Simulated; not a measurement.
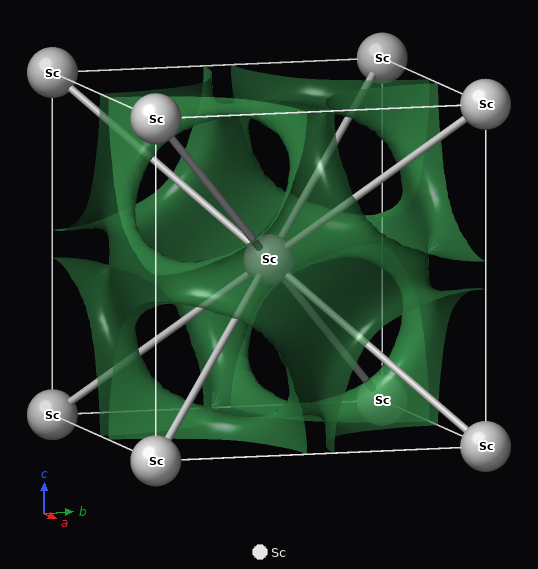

Figure. Sc. Isosurface of the ELF at 0.55 (green), seen slightly off an axis. Core shells and regions of very low density are left out. Sticks mark near contacts.

Space group Im-3m; computed without spin polarisation.

The calculation used DFT PBEsol, scalar-relativistic, plane waves, PAW.

**Identify the bonds, lone pairs and shells in this picture.**

The ELF exceeds this value in one network that runs through the whole crystal, counted in one cell of 2 atoms. Any copies at cell faces, edges or corners count once. There are no localised bonds or lone pairs at this value.

Values along some short contacts:
Sc–Sc (3.14 Å): the ELF is about 0.15 at the midpoint (no localised pair shows between them).

Timing: the PBEsol cell relaxation behind this took 7.1 s (wall time) on one thread of Arm Neoverse V1, with a peak memory of 0.33 GiB. The host was shared, so the time is rough. The program was a development build.
